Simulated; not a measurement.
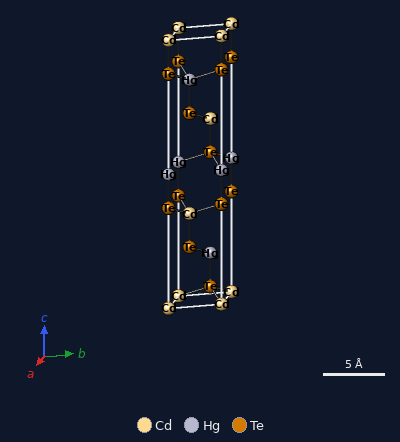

Fig. 1: The structure as given in the input (ball-and-stick view of the cell 3 times as large as that of the calculation, set on its symmetry axes, seen slightly off an axis). An atom can appear more than once, as a periodic image. Near neighbours in the periodic cell (some may lie outside the picture): Cd has 4 Te at 2.84 Å; Hg has 4 Te at 2.85 Å; Te has 1 Cd at 2.84 Å and 3 Hg at 2.85 Å; Te has 3 Cd at 2.84 Å and 1 Hg at 2.85 Å.

## Single-point calculation of CdHgTe2 (charge +10)

The run: single-point calculation of CdHgTe2 (4 atoms in the cell, total charge +10). Method and program: DFT, PBE, plane waves, PAW, no spin polarisation.

The structure derives from a Materials Project entry. Some settings of this run were made unusual or wrong on purpose.

Input file:
```yaml
crystal:
  lattice:
    - [2.324845118755, 1.342249955171, 7.575433580987]
    - [-2.324845118755, 1.342249955171, 7.575433580987]
    - [-1.651443309526e-34, -2.684499910242, 7.575433581004]
  atoms:
    - { symbol: Cd, position: [0.999704612277, 0.999704612277, 0.999704612277] }
    - { symbol: Hg, position: [0.5000197206153, 0.5000197206153, 0.5000197206153] }
    - { symbol: Te, position: [0.124737101912, 0.124737101912, 0.124737101912] }
    - { symbol: Te, position: [0.6255385651957, 0.6255385651957, 0.6255385651957] }
basis:
  ecutwfc: 420
  ecutrho_ratio: 4
kpoints:
  mp_grid: { grid: [6, 6, 6] }
hamiltonian:
  xc: pbe
scf:
  occupations: { method: gaussian, width: 0.05 }
  max_iter: 80
output:
  forces: true
  stress: true
total_charge: 10
```

Launch command:
```bash
dft run input.yaml --threads 4 --pin off --max-ram 8192MiB --backend cpu --events-out ev --progress --plain --runs-dir out
```

The program's output:
```
basis.fft_grid_basis auto: the FFT boxes are laid along the combinations [[1, 0, -1], [0, 1, -1], [0, 0, 1]] of the cell's own vectors, 4.650, 4.650 and 8.037 Å long. The dense box has 32×32×54 points. Along the cell's own vectors, as sized, it would have 54×54×54, 2.85 times as many. Of the 6 symmetry operations that the crystal satisfies within crystal.symmetry.tolerance (time reversal apart; of a slab, those that keep its plane) the dense box along the cell's own vectors carries 6, and the one as laid loses 4 of those. basis.fft_grid_basis: typed keeps the cell's own vectors: state it where this run's energies or levels are differenced outside the engine with another run's, or held beside a run that keeps those vectors.
Engine: dft, aarch64-unknown-linux-gnu
Pseudopotentials: kind: paw
Pseudopotential: Cd, paw, valence charge 20, recommended cutoff 420 eV (normal), Cd.paw
Pseudopotential: Hg, paw, valence charge 20, recommended cutoff 420 eV (normal), Hg.paw
Pseudopotential: Te, paw, valence charge 16, recommended cutoff 420 eV (normal), Te.paw
Functional definition: PBE
  parameter kappa = 0.804
  parameter beta = 0.06672455060314922
  exchange = pbe_x(kappa = kappa, mu = beta*pi^2/3)
  correlation = pbe_c(beta = beta)
Crystal: 4 atoms, lattice volume = 141.836 Å³
Basis set: ecut = 420 eV, 2791 PW (Γ), FFT grids on a1−a3, a2−a3, a3, exchange–correlation on 64×64×108 points (8 copies of the dense FFT grid, shifted against one another)
Bands: 36, of which v1, the nominal top of the filled ones, is band 31 counted from 1 (30 counted from 0)
Symmetry: 6 space group operations
Space group: R3m (ITA 160), of the structure as read, at distance tolerance 5.2e-5 Å
k-points: 32 of 216 (time reversal used)
Non-local potential: Cd, projectors of the file, l = 0: 3, l = 1: 2, l = 2: 2, l = 3: 1
Non-local potential: Hg, projectors of the file, l = 0: 3, l = 1: 2, l = 2: 2, l = 3: 1
Non-local potential: Te, projectors of the file, l = 0: 2, l = 1: 2, l = 2: 2, l = 3: 2
PAW form: soft (Blöchl's): semilocal exchange-correlation on the pseudo side does not see the compensation charge
PAW one-centre angular grid: Cd, 590 points (default); XC on 64 Gauss nodes
PAW one-centre angular grid: Hg, 590 points (default); XC on 64 Gauss nodes
PAW one-centre angular grid: Te, 590 points (default); XC on 64 Gauss nodes
Initial density: superposition of atomic densities (neutral atoms scaled as one to the charged cell's electrons: chi_scale 0, normalization atom), corrected by the library's trained network
Initial wavefunctions: pseudopotential atomic-orbital guess
Functional: x = pbe(κ = 0.804, μ = 0.2195149727645171), c = pbe(β = 0.06672455060314922)
SCF iter   1: F=—  HF=-36210.405263 eV  |F-HF|=—  |Δ(HF+E_count)|=         —  Δρ=4.35e-1  dr2=2.60e2  ethr=1.77e-3  ⟨swp⟩=7.1  Hψ=5810  notcnv=0
preconditioner: auto → Resta (q_TF=auto, 2.377 Å⁻¹)  ε∞=2.0  [insulator: Δε(μ)=0.119 eV  Ē_g=7.565 eV  σ=0.050 eV  W_gap=0.85  n_scr=28 (ndim 8)  ℏωp=7.6 eV  f_vac=0.199  D(μ)=0.15/eV (n_scr^D=0)  ε∞_Penn≈2.0]
SCF iter   2: F=—  HF=-36094.100304 eV  |F-HF|=—  |Δ(HF+E_count)|=    1.16e2  Δρ=1.26e-1  dr2=3.44e1  ethr=1.77e-3  ⟨swp⟩=4.9  Hψ=3819  notcnv=0  defer=22
preconditioner: auto → LDOS  [metal: Δε(μ)=0.016 eV  Ē_g=9.217 eV  σ=0.050 eV  W_gap=0.18  n_scr=28 (ndim 8)  ℏωp=15.9 eV  f_vac=0.233  D(μ)=3.61/eV (n_scr^D=28)  β→1.0]
SCF iter   3: F=—  HF=-36081.687240 eV  |F-HF|=—  |Δ(HF+E_count)|=    1.24e1  Δρ=6.01e-2  dr2=6.22e0  ethr=1.77e-3  ⟨swp⟩=4.1  Hψ=3230  notcnv=0  defer=20
SCF iter   4: F=—  HF=-36081.123887 eV  |F-HF|=—  |Δ(HF+E_count)|=   5.63e-1  Δρ=1.68e-2  dr2=3.88e-1  ethr=1.77e-3  ⟨swp⟩=3.2  Hψ=2616  notcnv=0  defer=21
SCF iter   5: F=—  HF=-36081.100102 eV  |F-HF|=—  |Δ(HF+E_count)|=   2.38e-2  Δρ=7.14e-3  dr2=1.19e-1  ethr=6.26e-4  ⟨swp⟩=3.0  Hψ=2403  notcnv=0  defer=22
SCF iter   6: F=—  HF=-36081.071883 eV  |F-HF|=—  |Δ(HF+E_count)|=   2.82e-2  Δρ=2.73e-3  dr2=1.69e-2  ethr=1.91e-4  ⟨swp⟩=3.0  Hψ=2122  notcnv=0  defer=22
SCF iter   7: F=—  HF=-36081.068191 eV  |F-HF|=—  |Δ(HF+E_count)|=   3.69e-3  Δρ=1.17e-3  dr2=3.11e-3  ethr=2.73e-5  ⟨swp⟩=2.1  Hψ=2286  notcnv=0  defer=22
SCF iter   8: F=—  HF=-36081.067799 eV  |F-HF|=—  |Δ(HF+E_count)|=   3.92e-4  Δρ=5.27e-4  dr2=6.87e-4  ethr=5.01e-6  ⟨swp⟩=2.0  Hψ=1315  notcnv=0  defer=22
SCF iter   9: F=—  HF=-36081.067747 eV  |F-HF|=—  |Δ(HF+E_count)|=   5.20e-5  Δρ=2.92e-4  dr2=2.84e-4  ethr=1.11e-6  ⟨swp⟩=2.0  Hψ=2018  notcnv=0  defer=22
SCF iter  10: F=—  HF=-36081.067701 eV  |F-HF|=—  |Δ(HF+E_count)|=   4.60e-5  Δρ=1.52e-4  dr2=6.88e-5  ethr=4.57e-7  ⟨swp⟩=2.0  Hψ=1413  notcnv=0  defer=22
SCF iter  11: F=—  HF=-36081.067729 eV  |F-HF|=—  |Δ(HF+E_count)|=   2.80e-5  Δρ=8.54e-5  dr2=2.00e-5  ethr=1.11e-7  ⟨swp⟩=2.0  Hψ=1526  notcnv=0  defer=22
SCF iter  12: F=—  HF=-36081.067725 eV  |F-HF|=—  |Δ(HF+E_count)|=   3.75e-6  Δρ=3.03e-5  dr2=2.09e-6  ethr=3.23e-8  ⟨swp⟩=2.0  Hψ=1531  notcnv=0  defer=22
SCF iter  13: F=—  HF=-36081.067725 eV  |F-HF|=—  |Δ(HF+E_count)|=   1.26e-8  Δρ=1.30e-5  dr2=3.65e-7  ethr=3.37e-9  ⟨swp⟩=2.2  Hψ=1703  notcnv=0  defer=22
SCF iter  14: F=-36081.067725 eV  HF=-36081.067725 eV  |F-HF|=7.19e-8  |Δ(HF+E_count)|=   4.66e-8  Δρ=6.93e-6  dr2=9.64e-8  ethr=2.29e-10  ⟨swp⟩=10.1  Hψ=5214  notcnv=0
SCF 1 converged in 14 iterations: F = -36081.067725 eV  dr2 = 9.64e-8
  greatest PAW one-centre occupation: 1.000 electrons in one spin orbital (limit 2), on the Hg atom at site 1 (counted from 0), in its partial waves of l = 0
```

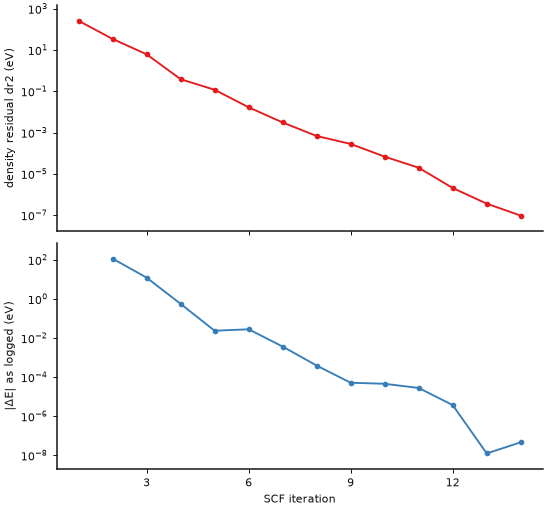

Fig. 2: Convergence of the self-consistent field: density residual dr2 and size of the energy change against the SCF iteration. The residual falls at every step.

```
SCF converged after 14 iterations
Free energy (F): -36081.067725 eV
Harris-Foulkes:  -36081.067725 eV  (|F-HF|=7.19e-8)
Internal energy: -36081.060478 eV  (E = F + TS)
E sigma→0 (E₀):  -36081.064101 eV
Entropy (-TS):   -0.007247 eV (-1.812 meV/atom)
Fermi energy:    2.593282 eV
--- Per-component energies (eV) ---
  E_band       = -1821.845570
  E_kinetic    = 1348.560179
  E_local      = -10237.235482  (includes V_loc(G=0)·N_el)
  E_nonlocal   = -531.671001
  E_hartree    = 4945.695558
  E_xc         = -552.822215
  E_vxc        = -569.826622  (∫ρ·V_xc dr)
  E_paw        = -23337.441603  (= ΣΔE_a)
  E_vpaw       = -1723.051301  (= ΣTr[D̂ρ^β])
  E_aug_tail   = 0.000516  (compensation charges beyond the density's cutoff)
  E_ewald      = -7716.146430
  E_smearing   = -0.007247  (= −TS)
  E_closure    = -0.000000  (closes the sum)
  E_deformation_potential = 124.191120  (in the stress; not in F)
  Σ components = -36081.067725   (vs F -36081.067725, Δ=0.00e0)
--- Forces (eV/Å), atoms counted from 1 ---
  atom   1  Cd     0.00000000     0.00000000     0.07336769
  atom   2  Hg     0.00000000     0.00000000     0.17115036
  atom   3  Te     0.00000000     0.00000000     1.67530070
  atom   4  Te     0.00000000    -0.00000000    -1.91970177
  max |Σ_I F_I| component: 1.17e-4 eV/Å
--- Stress (GPa, compression-positive) ---
       -5.666868       0.000000       0.000000
        0.000000      -5.666868      -0.000000
        0.000000      -0.000000      -6.935750
  P = ⅓ Tr σ = -6.0898 GPa (-60.898 kbar)
```

What the run reported:

- outcome: converged
- space group (tolerance 0.01 Å): R3m (160)
- electrons treated: 62
- free energy: −36081.0677 eV
- Fermi energy: 2.593 eV
- pressure: −6.09 GPa
- largest force (length of the vector): 1.920 eV/Å
- hardware: 4 threads of Arm Neoverse V1, 24 GiB of memory available, shared host
- wall time: 8.4 s (CPU time 32 s)
- peak memory: 0.49 GiB

Diagnosis:

A setting was made wrong on purpose: a charge that the system can't hold (`total_charge`). The cell cannot bind or give up so many electrons; the background charge dominates. The run converged all the same; its numbers are those of the faulty input and shouldn't be used. The cell is charged and computed with a neutralising background, so its energy and pressure depend on the cell and aren't those of a real crystal.
